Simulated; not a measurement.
# Run report: Bi$_{2}$Se$_{3}$, single-point calculation

The run: single-point calculation of Bi$_{2}$Se$_{3}$ (R-3m, 5 atoms in the cell). Method and program: DFT PBE, scalar-relativistic, plane waves, PAW, no spin polarisation.

The structure derives from an entry of the Crystallography Open Database. Figures and captions count atoms from 1; the log counts them from 0 in places.

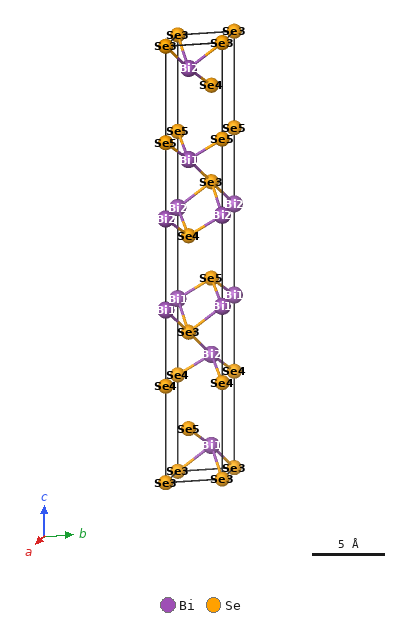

*The structure as given in the input (ball-and-stick view of the cell 3 times as large as that of the calculation, set on its symmetry axes, seen slightly off an axis; atoms are numbered from 1 in the order of the input). An atom can appear more than once, as a periodic image.*

Near neighbours in the periodic cell (some may lie outside the picture): Bi has 6 Se at 2.88 to 3.11 Å; Se has 6 Bi at 3.11 Å; Se has 3 Bi at 2.88 Å.

### The input
```yaml
crystal:
  lattice:
    - [2.0936564891, 1.2087731376, 10.4340296434]
    - [-2.0936564891, 1.2087731376, 10.4340296434]
    - [0.0, -2.4175462751, 10.4340296434]
  atoms:
    - { symbol: Bi, position: [0.3955941725, 0.3955941725, 0.3955941725] }
    - { symbol: Bi, position: [0.6044058275, 0.6044058275, 0.6044058275] }
    - { symbol: Se, position: [0.0, 0.0, 0.0] }
    - { symbol: Se, position: [0.2210304535, 0.2210304535, 0.2210304535] }
    - { symbol: Se, position: [0.7789695465, 0.7789695465, 0.7789695465] }
basis:
  ecutwfc: 420
kpoints:
  mp_grid: { grid: [6, 6, 6] }
hamiltonian:
  xc: pbe
scf:
  occupations: { method: gaussian, width: 0.05 }
output:
  forces: true
  stress: true
  eigenvalues: true
  write_density: true
  write_potential: true
  elf: true
  volumetric_format: npy
```

Run as:
```bash
dft run input.yaml --threads 2 --pin off --max-ram 5120MiB --backend cpu --events-out ev --progress --plain --runs-dir out
```

### The program's output
```
basis.fft_grid_basis auto: the FFT boxes are laid along the combinations [[1, -1, 0], [0, 1, 0], [0, -1, 1]] of the cell's own vectors, 4.187, 10.710 and 4.187 Å long. The dense box has 30×72×30 points. Along the cell's own vectors, as sized, it would have 72×72×72, 5.76 times as many. Of the 12 symmetry operations that the crystal satisfies within crystal.symmetry.tolerance (time reversal apart; of a slab, those that keep its plane) the dense box along the cell's own vectors carries 12, and the one as laid loses 8 of those. basis.fft_grid_basis: typed keeps the cell's own vectors: state it where this run's energies or levels are differenced outside the engine with another run's, or held beside a run that keeps those vectors. Those combinations have planes normal to reciprocal vector 3, as the cell's own vectors have. Each planar average written beside output.write_density, output.write_potential has a row for each plane of the box: 30. The volumetric files lie along those combinations, not along the cell's own vectors: a cube or XSF file states them, and fields.json those of NumPy files.
Engine: dft, x86_64-unknown-linux-gnu
Pseudopotentials: kind: paw
Pseudopotential: Bi, paw, valence charge 15, recommended cutoff 420 eV (normal), Bi.paw
Pseudopotential: Se, paw, valence charge 16, recommended cutoff 420 eV (normal), Se.paw
Functional definition: PBE
  parameter kappa = 0.804
  parameter beta = 0.06672455060314922
  exchange = pbe_x(kappa = kappa, mu = beta*pi^2/3)
  correlation = pbe_c(beta = beta)
Crystal: 5 atoms, lattice volume = 158.436 Å³
Basis set: ecut = 420 eV, 3059 PW (Γ), FFT grids on a1−a2, a2, −a2+a3, exchange–correlation on 60×144×60 points (8 copies of the dense FFT grid, shifted against one another)
Bands: 47, of which v1, the nominal top of the filled ones, is band 39 counted from 1 (38 counted from 0)
Symmetry: 12 space group operations
Space group: R-3m (ITA 166), of the structure as read, at distance tolerance 5.4e-5 Å
k-points: 32 of 216
Non-local potential: Bi, projectors of the file, l = 0: 2, l = 1: 2, l = 2: 2, l = 3: 2
Non-local potential: Se, projectors of the file, l = 0: 2, l = 1: 2, l = 2: 3, l = 3: 1
PAW form: soft (Blöchl's): semilocal exchange-correlation on the pseudo side does not see the compensation charge
PAW one-centre angular grid: Bi, 590 points (default); XC on 64 Gauss nodes
PAW one-centre angular grid: Se, 590 points (default); XC on 64 Gauss nodes
Initial density: superposition of atomic densities (neutral atoms: chi_scale 0, normalization atom), corrected by the library's trained network
Initial wavefunctions: pseudopotential atomic-orbital guess
Functional: x = pbe(κ = 0.804, μ = 0.2195149727645171), c = pbe(β = 0.06672455060314922)
SCF iter   1: F=—  HF=-41202.294005 eV  |F-HF|=—  |Δ(HF+E_count)|=         —  Δρ=1.29e-3  dr2=4.59e-3  ethr=1.77e-3  ⟨swp⟩=8.1  Hψ=6060  notcnv=0  defer=1
preconditioner: auto → Resta (q_TF=auto, 2.424 Å⁻¹)  ε∞=3.9  [insulator: Δε(μ)=0.701 eV  Ē_g=9.175 eV  σ=0.050 eV  W_gap=1.00  n_scr=44 (ndim 8)  ℏωp=15.6 eV  f_vac=0.113  D(μ)=0.00/eV (n_scr^D=0)  ε∞_Penn≈3.9]
SCF iter   2: F=—  HF=-41202.291872 eV  |F-HF|=—  |Δ(HF+E_count)|=   2.13e-3  Δρ=5.83e-4  dr2=7.91e-4  ethr=5.88e-6  ⟨swp⟩=2.1  Hψ=2901  notcnv=0  defer=15
SCF iter   3: F=—  HF=-41202.292026 eV  |F-HF|=—  |Δ(HF+E_count)|=   1.54e-4  Δρ=3.11e-4  dr2=2.55e-4  ethr=1.01e-6  ⟨swp⟩=2.0  Hψ=2615  notcnv=0  defer=15
SCF iter   4: F=—  HF=-41202.292166 eV  |F-HF|=—  |Δ(HF+E_count)|=   1.39e-4  Δρ=1.33e-4  dr2=4.74e-5  ethr=3.27e-7  ⟨swp⟩=2.0  Hψ=1760  notcnv=0  defer=15
SCF iter   5: F=—  HF=-41202.292216 eV  |F-HF|=—  |Δ(HF+E_count)|=   5.00e-5  Δρ=4.71e-5  dr2=6.03e-6  ethr=6.07e-8  ⟨swp⟩=2.0  Hψ=1779  notcnv=0  defer=15
SCF iter   6: F=—  HF=-41202.292225 eV  |F-HF|=—  |Δ(HF+E_count)|=   9.43e-6  Δρ=1.52e-5  dr2=5.44e-7  ethr=7.73e-9  ⟨swp⟩=2.0  Hψ=1901  notcnv=0  defer=15
SCF iter   7: F=-41202.292226 eV  HF=-41202.292226 eV  |F-HF|=6.36e-8  |Δ(HF+E_count)|=   1.04e-6  Δρ=5.98e-6  dr2=7.57e-8  ethr=1.28e-10  ⟨swp⟩=15.2  Hψ=13955  notcnv=0
SCF 1 converged in 7 iterations: F = -41202.292226 eV  dr2 = 7.57e-8
  Residual-converged pass: ⟨swp⟩=1.0  Hψ=1632  notcnv=0  max |occ|·‖R‖ = 7.0e-9 eV (tolerance 1.0e-8 eV)  dr2=7.57e-8  dr2_onsite=5.72e-8  max |Δocc| = 6.1e-34
  greatest PAW one-centre occupation: 1.000 electrons in one spin orbital (limit 2), on the Se atom at site 4 (counted from 0), in its partial waves of l = 2
```

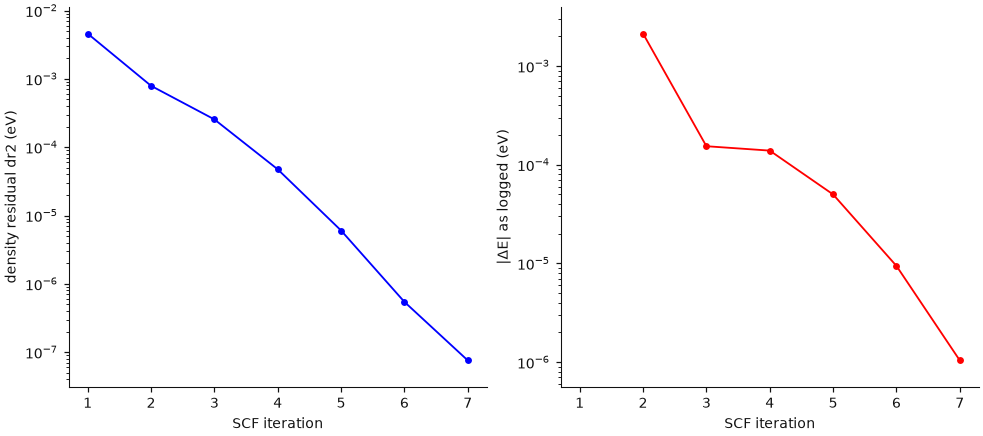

*Convergence of the self-consistent field: density residual dr2 and size of the energy change against the SCF iteration.*

The residual falls at every step.

```
SCF converged after 7 iterations
Free energy (F): -41202.292226 eV
Harris-Foulkes:  -41202.292226 eV  (|F-HF|=6.36e-8)
Internal energy: -41202.292226 eV  (E = F + TS)
E sigma→0 (E₀):  -41202.292226 eV
Fermi energy:    7.418135 eV
--- Per-component energies (eV) ---
  E_band       = -1452.998524
  E_kinetic    = 954.881622
  E_local      = -11517.836408  (includes V_loc(G=0)·N_el)
  E_nonlocal   = -663.305601
  E_hartree    = 5135.546090
  E_xc         = -615.424810
  E_vxc        = -582.701225  (∫ρ·V_xc dr)
  E_paw        = -27059.356925  (= ΣΔE_a)
  E_vpaw       = 84.862111  (= ΣTr[D̂ρ^β])
  E_aug_tail   = -0.002600  (compensation charges beyond the density's cutoff)
  E_ewald      = -7436.793593
  E_smearing   = -0.000000  (= −TS)
  E_closure    = 0.000000  (closes the sum)
  Σ components = -41202.292226   (vs F -41202.292226, Δ=0.00e0)
--- Forces (eV/Å), atoms counted from 1 ---
  atom   1  Bi     0.00000000     0.00000000     0.00015765
  atom   2  Bi    -0.00000000    -0.00000000    -0.00015765
  atom   3  Se    -0.00000000    -0.00000000    -0.00000000
  atom   4  Se     0.00000000     0.00000000     0.00014060
  atom   5  Se    -0.00000000    -0.00000000    -0.00014060
  max |Σ_I F_I| component: 2.71e-20 eV/Å
--- Stress (GPa, compression-positive) ---
       -0.002398       0.000000      -0.000000
        0.000000      -0.002398       0.000000
       -0.000000       0.000000       0.000344
  P = ⅓ Tr σ = -0.0015 GPa (-0.015 kbar)
--- Band table (eV; the first three rows and the last of 32) ---
  k-point 0: bands = ["-39.7398", "-39.7398", "-39.7398", "-39.7398", "-39.7292", "-39.7292", "-39.7292", "-39.7292", "-39.7246", "-39.7246", "-39.6573", "-39.6487", "-39.6487", "-39.6178", "-39.6178", "-15.6069", "-15.6069", "-15.6056", "-15.6056", "-15.5994", "-15.5973", "-15.5889", "-15.5889", "-15.5867", "-15.5867", "-6.5912", "-6.0544", "-5.0268", "-2.0957", "-1.1383", "5.4380", "5.7229", "5.7229", "5.7479", "5.8911", "5.8911", "6.3406", "6.3406", "7.0518", "7.7622", "9.0436", "9.0436", "9.5675", "10.0910", "10.0910", "13.4265", "13.8678"]
  k-point 1: bands = ["-39.7398", "-39.7398", "-39.7398", "-39.7398", "-39.7292", "-39.7292", "-39.7292", "-39.7292", "-39.7246", "-39.7246", "-39.6573", "-39.6487", "-39.6487", "-39.6178", "-39.6178", "-15.6099", "-15.6080", "-15.6014", "-15.6000", "-15.5962", "-15.5941", "-15.5920", "-15.5898", "-15.5895", "-15.5868", "-6.3543", "-5.8420", "-4.9135", "-2.2106", "-1.4696", "4.2790", "4.7505", "5.0208", "5.1666", "5.6406", "6.1198", "6.3592", "6.5277", "6.7816", "8.6730", "9.2936", "9.4751", "9.6737", "10.3606", "10.7889", "12.8886", "13.7303"]
  k-point 2: bands = ["-39.7398", "-39.7398", "-39.7397", "-39.7397", "-39.7292", "-39.7292", "-39.7292", "-39.7292", "-39.7246", "-39.7246", "-39.6572", "-39.6487", "-39.6487", "-39.6178", "-39.6177", "-15.6180", "-15.6147", "-15.5997", "-15.5957", "-15.5945", "-15.5918", "-15.5871", "-15.5864", "-15.5849", "-15.5846", "-5.6978", "-5.3003", "-4.7089", "-2.6887", "-2.2456", "2.9679", "3.9797", "4.4386", "4.5429", "5.0798", "5.3925", "6.0934", "6.3003", "6.7621", "8.5497", "9.6945", "9.8493", "10.4487", "11.0684", "11.7062", "11.9514", "14.1217"]
  k-point 31: bands = ["-39.7398", "-39.7398", "-39.7398", "-39.7398", "-39.7292", "-39.7292", "-39.7292", "-39.7292", "-39.7246", "-39.7246", "-39.6573", "-39.6487", "-39.6487", "-39.6178", "-39.6178", "-15.6069", "-15.6069", "-15.6055", "-15.6055", "-15.5994", "-15.5973", "-15.5889", "-15.5889", "-15.5867", "-15.5867", "-6.5589", "-6.1272", "-4.9576", "-2.2181", "-1.0279", "5.1624", "5.7014", "5.7014", "5.9430", "5.9430", "6.1686", "6.3000", "6.3000", "6.7863", "7.9041", "9.1208", "9.1208", "9.5256", "10.0022", "10.0022", "13.4746", "14.1120"]
```

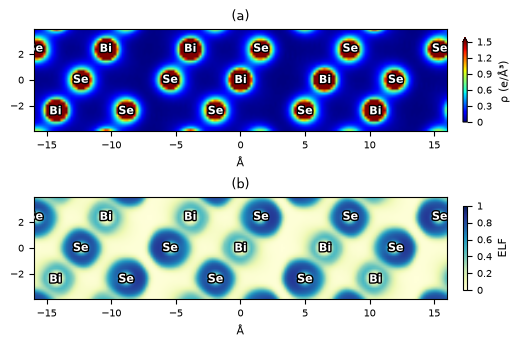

*(a) valence pseudo-density; (b) ELF on the (110) plane of the conventional cell.*

Atoms in the plane: Bi and Se. Bi–Se (2.88 Å): ρ is about 0.32 e/Å³ halfway; the ELF peaks at about 0.80 in the valence shell of Se, 0.9 Å from its nucleus, and drops to about 0.35 between the two atoms. Bi–Se (3.11 Å): the density is about 0.21 e/Å³ at the midpoint; the ELF peaks at about 0.80 in the valence shell of Se, 0.9 Å from its nucleus, and drops to about 0.30 between the two atoms. Away from the nuclei the density in this plane falls to 0.004 e/Å³ at its lowest. The strong features right at Bi lie inside the PAW spheres (semicore, d or f shells) and say nothing about bonding. The plotted fields are those of the smooth pseudo-waves, so they aren't physical inside the PAW spheres.

### Results in brief

```tsv
quantity	value
outcome	converged
space group (tolerance 0.01 Å)	R-3m (166)
electrons treated	78
free energy	−41202.2922 eV
Fermi energy	7.418 eV
gap on the k-point mesh	0.69 eV
pressure	0.00 GPa
largest force (length of the vector)	under 0.001 eV/Å
hardware	2 threads of Intel Xeon (Sapphire Rapids), 32 GiB of memory available, shared host
wall time	7 s (CPU time 14 s)
peak memory	0.61 GiB
```

### Notes

Spin–orbit coupling is left out, which matters for Bi.
